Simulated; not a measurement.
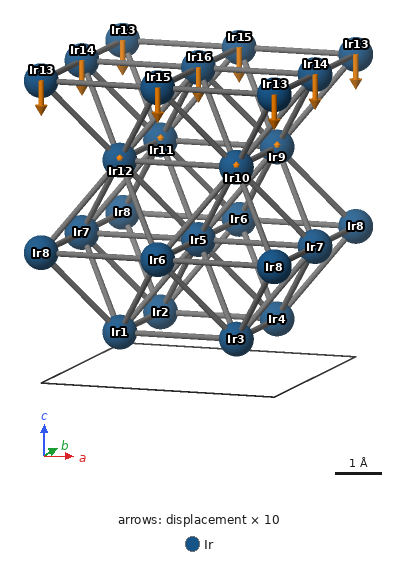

A constrained relaxation of a slab of composition Ir (cut from the Fm-3m phase). The starting structure is drawn; orange arrows show the displacements, 10 times their true length.

The picture is a ball-and-stick view of the cell of the calculation, outlined in the plane, without the vacuum, seen slightly off an axis.

Case: clean slab, lower planes held. The slab is the (1 0 0) face of Ir. 8 atoms are held fixed.

Level of theory: DFT PBE, scalar-relativistic, plane waves, PAW. (plane-wave cutoff 420 eV; k-point mesh 4 × 4 × 1; occupations gaussian; smearing width 0.1 eV; no spin polarisation; dipole correction; atoms relaxed in a fixed cell; force threshold 0.03 eV/Å; at most 70 steps)

What did the optimiser do to the structure, and how much energy did it gain?

Answer. Over 2 accepted moves (4 points after the start) the energy falls by 0.167 eV per cell of the calculation. Largest force component left free by the constraints: 0.86 eV/Å at the start, 0.0048 eV/Å at the end. The line search rejected the trial step at point 1 of the run, counted from 0. 1 step only repeated the SCF at the same geometry. The largest moves, 0.080 Å, are those of Ir13, Ir14, Ir15 and Ir16. Ir13 goes along the normal (−c). The cell stays as it was. Among the contacts that change: Ir10–Ir13 2.737 → 2.672 Å, Ir5–Ir10 2.737 → 2.746 Å. Cost: 45 s on 4 threads of Intel(R) Xeon(R) 6975P-C (Granite Rapids), with other jobs on the host, peak memory 2.1 GiB.
